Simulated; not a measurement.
# Run report: BaGaSnH, band-structure calculation (part 1 of 2)

The run: band-structure calculation of BaGaSnH (P3m1, 4 atoms in the cell). Method and program: DFT, LDA, PAW with the program's default frozen-core files, scalar-relativistic, no spin polarisation.

The structure derives from an entry of the Crystallography Open Database. It belongs to a series of runs on one base structure; here: PAW files in place of LAPW. Figures and captions count atoms from 1; the log counts them from 0 in places.

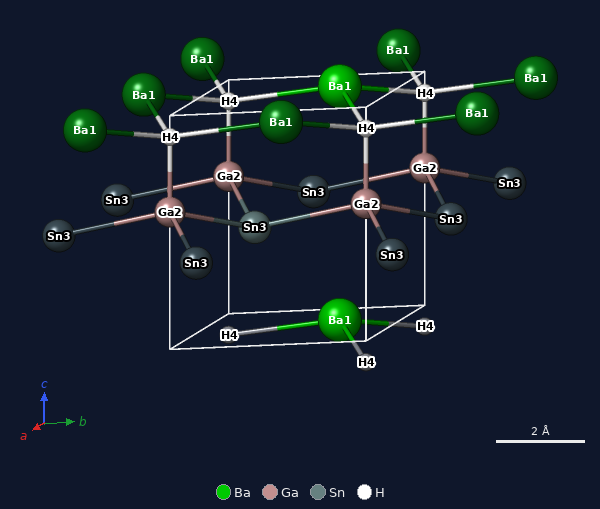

Figure 1. The structure (ball-and-stick view of the cell of the calculation, seen at an oblique angle; neighbours outside the cell are drawn fainter; atoms are numbered from 1 in the order of the input). An atom can appear more than once, as a periodic image.

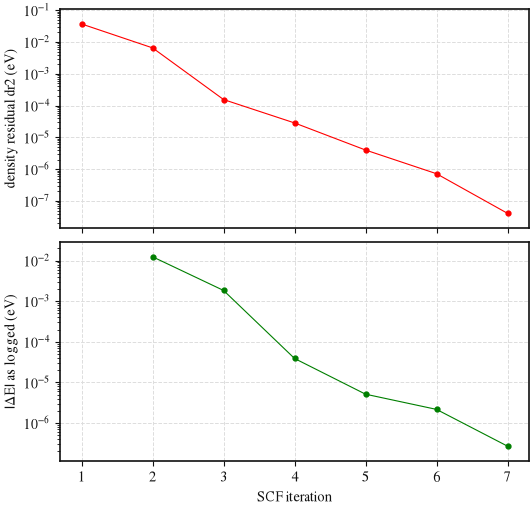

Figure 2. Convergence of the self-consistent field: density residual dr2 and size of the energy change against the SCF iteration. The residual falls at every step.

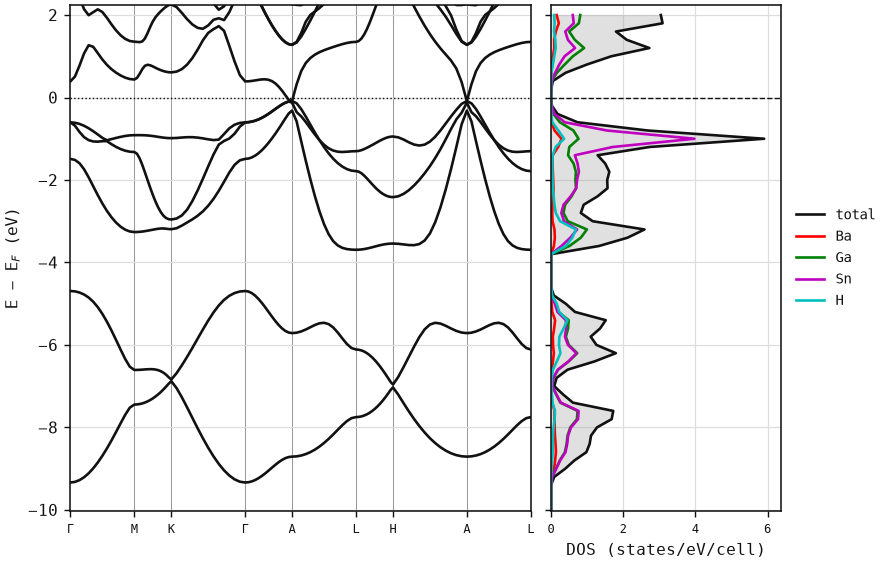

Figure 3. Band structure along Γ–M–K–Γ–A–L–H–A–L and density of states (projected on Löwdin-orthogonalised atomic shells), with energies from the Fermi level.

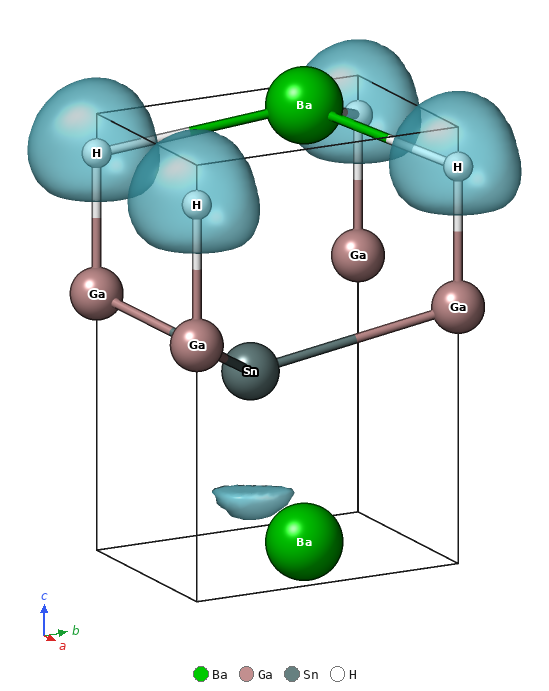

Figure 4. Isosurface of the electron localisation function at 0.75 (cyan), seen slightly off an axis. Core shells and regions of very low density are left out. Sticks mark near contacts. The outline is the cell set on symmetry axes. Profiles from the grid: Ga–H (1.74 Å): the ELF climbs to about 1 towards the hydrogen, as it does in any bond to H. Ba–H (2.70 Å): the ELF climbs to about 1 towards the hydrogen. The fields are those of the smooth PAW valence density.

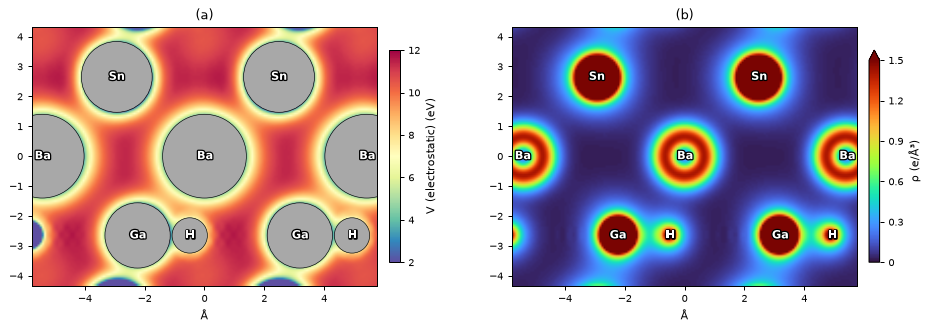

Figure 5. (a) electrostatic potential (local pseudopotential plus Hartree) felt by an electron; (b) valence charge density (pseudo) on the (110) plane of the conventional cell. Grey discs, where drawn, cover atomic cores. Atoms in the plane: Ba, Ga, Sn and H. Ga–H (1.74 Å): ρ is about 0.66 e/Å³ halfway, with its minimum of 0.51 e/Å³ about 1.1 Å from Ga. Ba–H (2.70 Å): ρ at the midpoint is about 0.22 e/Å³, with its minimum of 0.13 e/Å³ about 1.7 Å from Ba. Away from the nuclei the density in this plane falls to 0.02 e/Å³ at its lowest. Outside the cores the potential energy rises away from the atoms and is highest about 1.5 Å from the nearest atoms; outside the discs it spans about 9 eV, and its zero is arbitrary.

The input that produced these results follows, with the program's output.

## The input
```yaml
crystal:
  lattice:
    - [4.5914004162, 0.0, 0.0]
    - [-2.2957002081, 3.9762693993, 0.0]
    - [0.0, 0.0, 5.4257]
  atoms:
    - { symbol: Ba, position: [0.3333333333, 0.6666666667, 0.0] }
    - { symbol: Ga, position: [0.0, 0.0, 0.5877] }
    - { symbol: Sn, position: [0.6666666667, 0.3333333333, 0.4594] }
    - { symbol: H, position: [0.0, 0.0, 0.9092] }
kpoints:
  mp_grid: { grid: [6, 6, 5] }
  band_path:
    path:
      - [0.0, 0.0, 0.0]
      - [0.5, 0.0, 0.0]
      - [0.3333333333, 0.3333333333, 0.0]
      - [0.0, 0.0, 0.0]
      - [0.0, 0.0, 0.5]
      - [0.5, 0.0, 0.5]
      - [0.3333333333, 0.3333333333, 0.5]
      - [0.0, 0.0, 0.5]
      - [0.5, 0.0, 0.5]
    npoints: 14
scf:
  occupations: { method: fermi_dirac, width: 0.02 }
hamiltonian:
  xc: lda
  pseudopotentials: { kind: paw }
output:
  forces: true
  stress: true
  eigenvalues: true
  efg: { contact_densities: true }
  populations: true
  bader: true
  dos: { projected: true, de: 0.2, e_range: [-14, 8] }
  write_density: true
  write_potential: true
  elf: true
  volumetric_format: npy
```

Command:
```bash
dft run input.yaml --threads 1 --pin off --max-ram 4096MiB --backend cpu --events-out ev --progress --plain --runs-dir out
```

## Output
```
Sn, Ba: output.efg is read without spin–orbit coupling, which moves field gradients at and beside such atoms by some per cent and up to a factor of two; PAW files take it under magnetization.noncollinear and magnetization.spin_orbit
Engine: dft, aarch64-unknown-linux-gnu
Pseudopotentials: kind: paw
Pseudopotential: Ba, paw, valence charge 10, recommended cutoff 420 eV (normal), Ba.paw
Pseudopotential: Ga, paw, valence charge 13, recommended cutoff 420 eV (normal), Ga.paw
Pseudopotential: Sn, paw, valence charge 14, recommended cutoff 420 eV (normal), Sn.paw
Pseudopotential: H, paw, valence charge 1, recommended cutoff 420 eV (normal), H.paw
Functional definition: SPW92
  exchange = slater_x
  correlation = pw_c
Crystal: 4 atoms, lattice volume = 99.055 Å³
Basis set: ecut = 420 eV, 1921 PW (Γ)
Bands: 23, of which v1, the nominal top of the filled ones, is band 19 counted from 1 (18 counted from 0)
Symmetry: 6 space group operations
Space group: P3m1 (ITA 156), of the structure as read, at distance tolerance 4.6e-5 Å
k-points: 27 of 180 (time reversal used)
Non-local potential: Ba, projectors of the file, l = 0: 3, l = 1: 2, l = 2: 2, l = 3: 2
Non-local potential: Ga, projectors of the file, l = 0: 2, l = 1: 2, l = 2: 3, l = 3: 1
Non-local potential: Sn, projectors of the file, l = 0: 2, l = 1: 2, l = 2: 2, l = 3: 2
Non-local potential: H, projectors of the file, l = 0: 2, l = 1: 1
PAW form: soft (Blöchl's): semilocal exchange-correlation on the pseudo side does not see the compensation charge
PAW frozen core: Ba, regenerated for the run's functional, and the local potential with it (the file was generated under x = pbe(κ = 0.804, μ = 0.2195149727645171), c = pbe(β = 0.06672455060314922))
PAW frozen core: Ga, regenerated for the run's functional, and the local potential with it (the file was generated under x = pbe(κ = 0.804, μ = 0.2195149727645171), c = pbe(β = 0.06672455060314922))
PAW frozen core: Sn, regenerated for the run's functional, and the local potential with it (the file was generated under x = pbe(κ = 0.804, μ = 0.2195149727645171), c = pbe(β = 0.06672455060314922))
PAW one-centre angular grid: Ba, 194 points (default); XC on 64 Gauss nodes
PAW one-centre angular grid: Ga, 590 points (default); XC on 64 Gauss nodes
PAW one-centre angular grid: Sn, 590 points (default); XC on 64 Gauss nodes
PAW one-centre angular grid: H, 110 points (default); XC on 64 Gauss nodes
Initial density: superposition of atomic densities (neutral atoms: chi_scale 0, normalization atom), corrected by the library's trained network
Initial wavefunctions: pseudopotential atomic-orbital guess
Functional: x = slater, c = lda
SCF iter   1: F=—  HF=-15383.940743 eV  |F-HF|=—  |Δ(HF+E_count)|=         —  Δρ=6.97e-3  dr2=3.69e-2  ethr=1.77e-3  ⟨swp⟩=8.3  Hψ=3444  notcnv=0
preconditioner: auto → Resta (q_TF=auto, 2.326 Å⁻¹)  ε∞=3.1  [insulator: Δε(μ)=0.330 eV  Ē_g=15.575 eV  σ=0.020 eV  W_gap=1.00  n_scr=22 (ndim 8)  ℏωp=22.4 eV  f_vac=0.000  D(μ)=0.00/eV (n_scr^D=0)  ε∞_Penn≈3.1]
SCF iter   2: F=—  HF=-15383.928313 eV  |F-HF|=—  |Δ(HF+E_count)|=   1.24e-2  Δρ=3.13e-3  dr2=6.53e-3  ethr=9.72e-5  ⟨swp⟩=2.4  Hψ=1051  notcnv=0
SCF iter   3: F=—  HF=-15383.926474 eV  |F-HF|=—  |Δ(HF+E_count)|=   1.84e-3  Δρ=4.14e-4  dr2=1.55e-4  ethr=1.72e-5  ⟨swp⟩=2.2  Hψ=1221  notcnv=0
SCF iter   4: F=—  HF=-15383.926435 eV  |F-HF|=—  |Δ(HF+E_count)|=   3.89e-5  Δρ=1.99e-4  dr2=2.85e-5  ethr=4.07e-7  ⟨swp⟩=2.0  Hψ=1107  notcnv=0
SCF iter   5: F=—  HF=-15383.926430 eV  |F-HF|=—  |Δ(HF+E_count)|=   5.14e-6  Δρ=6.37e-5  dr2=4.01e-6  ethr=7.51e-8  ⟨swp⟩=2.0  Hψ=950  notcnv=0
SCF iter   6: F=—  HF=-15383.926427 eV  |F-HF|=—  |Δ(HF+E_count)|=   2.17e-6  Δρ=2.12e-5  dr2=7.21e-7  ethr=1.06e-8  ⟨swp⟩=2.0  Hψ=971  notcnv=0
SCF iter   7: F=-15383.926427 eV  HF=-15383.926427 eV  |F-HF|=5.19e-9  |Δ(HF+E_count)|=   2.70e-7  Δρ=5.66e-6  dr2=4.10e-8  ethr=2.63e-10  ⟨swp⟩=7.0  Hψ=4810  notcnv=0
SCF 1 converged in 7 iterations: F = -15383.926427 eV  dr2 = 4.10e-8
  greatest PAW one-centre occupation: 0.994 electrons in one spin orbital (limit 2), on the Ga atom at site 1 (counted from 0), in its partial waves of l = 2
NSCF: frozen V_eff on 113 k-points
SCF converged after 7 iterations
Free energy (F): -15383.926427 eV
Harris-Foulkes:  -15383.926427 eV  (|F-HF|=5.19e-9)
Internal energy: -15383.926422 eV  (E = F + TS)
E sigma→0 (E₀):  -15383.926425 eV
Entropy (-TS):   -0.000005 eV (-0.001 meV/atom)
Fermi energy:    8.101887 eV
--- Per-component energies (eV) ---
  E_band       = -224.238731
  E_kinetic    = 485.603404
  E_local      = -3719.621238  (includes V_loc(G=0)·N_el)
  E_nonlocal   = 458.559350
  E_hartree    = 1831.895331
  E_xc         = -623.272133
  E_vxc        = -304.334810  (∫ρ·V_xc dr)
  E_paw        = -10965.702821  (= ΣΔE_a)
  E_vpaw       = -808.236787  (= ΣTr[D̂ρ^β])
  E_aug_tail   = -0.001186  (compensation charges beyond the density's cutoff)
  E_ewald      = -2853.823023
  E_core_change = 2.435894  (= ΣΔE_core)
  E_smearing   = -0.000005  (= −TS)
  E_closure    = -0.000000  (closes the sum)
  Σ components = -15383.926427   (vs F -15383.926427, Δ=0.00e0)
--- Forces (eV/Å), atoms counted from 1 ---
  atom   1  Ba    -0.00000000     0.00000000    -0.03722618
  atom   2  Ga     0.00000000     0.00000000     0.03821618
  atom   3  Sn     0.00000000    -0.00000000     0.05231366
  atom   4  H     -0.00000000    -0.00000000    -0.05332184
  max |Σ_I F_I| component: 1.82e-5 eV/Å
--- Stress (GPa, compression-positive) ---
       -3.761379       0.000000      -0.000000
        0.000000      -3.761379       0.000000
       -0.000000       0.000000      -3.660060
  P = ⅓ Tr σ = -3.7276 GPa (-37.276 kbar)
--- PAW observables at the nuclei: V_zz in 10²¹ V/m², potentials from the cell's mean, atoms counted from 1 ---
  atom   1  Ba V_zz =    +5.185049   η = 0.0000   by run symmetry: allowed
            electrostatic potential = -9622.874046 V   contact ρ = 2057495.482855 e/Å³
  atom   2  Ga V_zz =    +2.249935   η = 0.0000   by run symmetry: allowed
            electrostatic potential = -4131.959552 V   contact ρ = 186476.257275 e/Å³
  atom   3  Sn V_zz =   -12.823330   η = 0.0000   by run symmetry: allowed
            electrostatic potential = -8171.823163 V   contact ρ = 1231446.098914 e/Å³
  atom   4  H  V_zz =    +0.379300   η = 0.0000   by run symmetry: allowed
            electrostatic potential = -43.646204 V   contact ρ = 2.581842 e/Å³
--- Band table (eV; the first three rows and the last of 27) ---
  k-point 0: bands = ["-19.9427", "-12.7236", "-12.7236", "-12.6502", "-12.6502", "-12.6367", "-6.9024", "-6.8489", "-6.8489", "-6.8171", "-6.8171", "-5.2185", "-4.9578", "-4.9578", "-1.2341", "3.4095", "6.6133", "7.4994", "7.4994", "8.4922", "11.0135", "11.0135", "11.2499"]
```

Run time: the run behind this (4 atoms in its input) took 51 s of wall time on one thread of Arm Neoverse V2, with a peak memory of 0.47 GiB. The host was shared, so the time is rough. The program was a development build.
